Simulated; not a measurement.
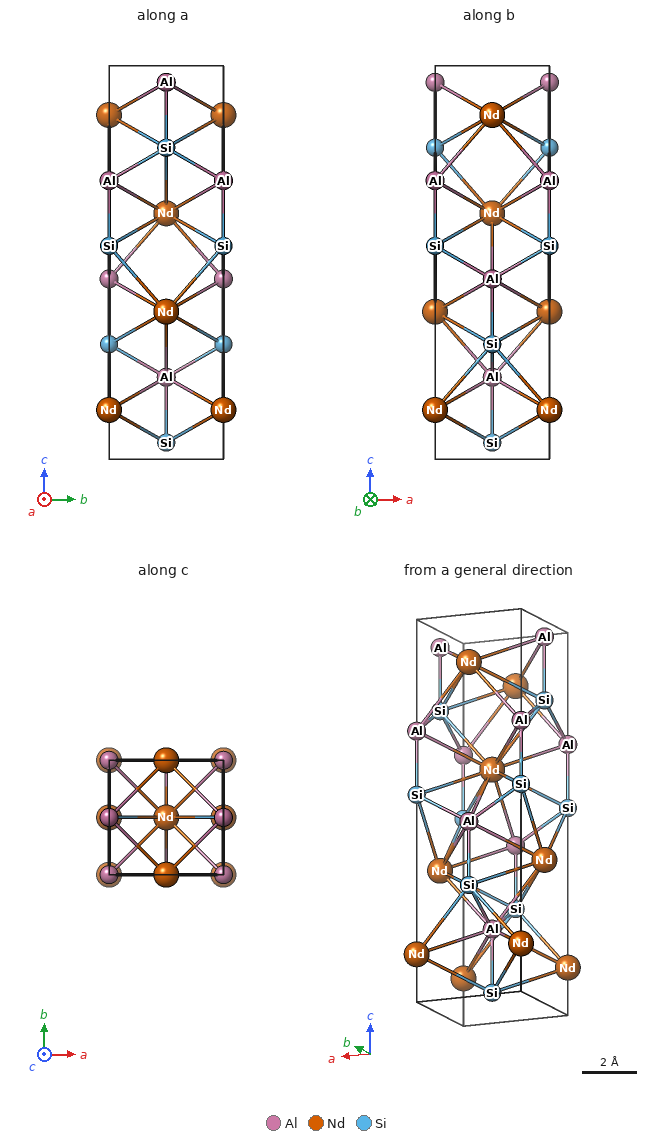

Structure drawing (ball-and-stick), viewed along the a axis, along the b axis, along the c axis and from a general direction. The frame is the conventional unit cell; atoms at its boundary are shown with their periodic copies.

Lattice: a = 4.24 Å, b = 4.24 Å, c = 14.58 Å, α = 90.00°, β = 90.00°, γ = 90.00°.

Counted as bonded: Al–Nd up to 3.71 Å, Al–Si up to 3.02 Å, Nd–Si up to 4.06 Å (cut-off distances).

Q: What is the chemical formula?

A: NdAlSi. The cell holds 4 Nd, 4 Al, 4 Si, counting shared atoms by their share.

Q: To which lattice type does it belong?

A: Body-centred tetragonal.

Q: State the space group and its number.

A: I4_1md (No. 109), with Al on 4a, Nd on 4a and Si on 4a.

Q: What is Al bonded to?

A: Each Al has six Nd and three Si (about 3.2 Å to Nd, 2.4 Å to Si).

Q: What is the topology of the bonding, in broad terms?

A: The bonds build a three-dimensional framework.

Provenance: a structure listed in the Materials Project. Earlier steps of the study, as a rule a relaxation of our own, may have changed the cell and positions, so they can lie some per cent off the listed ones. It went into a calculation with the program.

Cost: the run behind this (6 atoms in its input, 3 SCF iterations) took 4.3 min (wall time) on 4 threads of AMD EPYC 9R45 (Zen 5), with a peak memory of 6.3 GiB. Launch command: `dft run input.yaml --threads 4 --pin off --max-ram 7168MiB --backend cpu --events-out ev --progress --plain --runs-dir out`. The host was shared with other jobs. The program was a development build.
